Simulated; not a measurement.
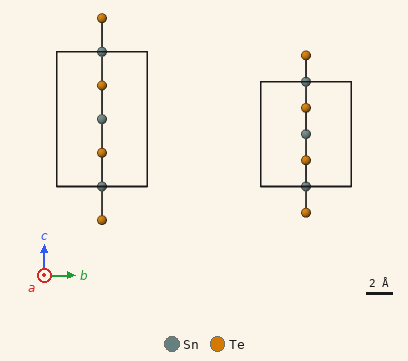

Two geometries of a wire of composition SnTe, drawn at one scale. One is the start of a relaxation, the other its converged end. The picture is a ball-and-stick view of the 2 repeat of the cell, with the vacuum cut short, seen along the a axis.

Level of theory: DFT PBE, scalar-relativistic, plane waves, PAW. Set-up: plane-wave cutoff 420 eV; k-point mesh 1 × 1 × 13; occupations gaussian; smearing width 0.05 eV; collinear spin; cell relaxed at fixed a, b, alpha, beta, gamma; force threshold 0.01 eV/Å; at most 45 steps.

Question: Which one is relaxed?

Answer: The right one is the relaxed one. Case: zigzag chain of atoms. Over 7 accepted moves (8 points after the start) the energy falls by 0.701 eV per cell of the calculation. Largest force component: 0.14 eV/Å at the start, 0.0035 eV/Å at the end. At 1 point the geometry stayed and the basis and grid were re-selected for the new cell (energy shift of 1.2 meV per cell of the calculation at most each time). The largest moves relative to the layer's centre, 0.32 Å, are those of Sn and Te atoms. By element the largest moves are Sn 0.32 Å, Te 0.32 Å. Along the periodic axis the drawn cell goes c 10.389 → 8.087 Å (−22.2 %). Some distances before and after: Sn–Te 2.904 → 2.801 Å. Among the angles between lasting bonds that change: Te–Sn–Te 126.9° → 92.4°, Sn–Te–Sn 126.9° → 92.4°. The program noted that the starting moments weren't kept. Cost: 86 s on 2 threads of Arm Neoverse V2, on a shared host, peak memory 0.68 GiB.
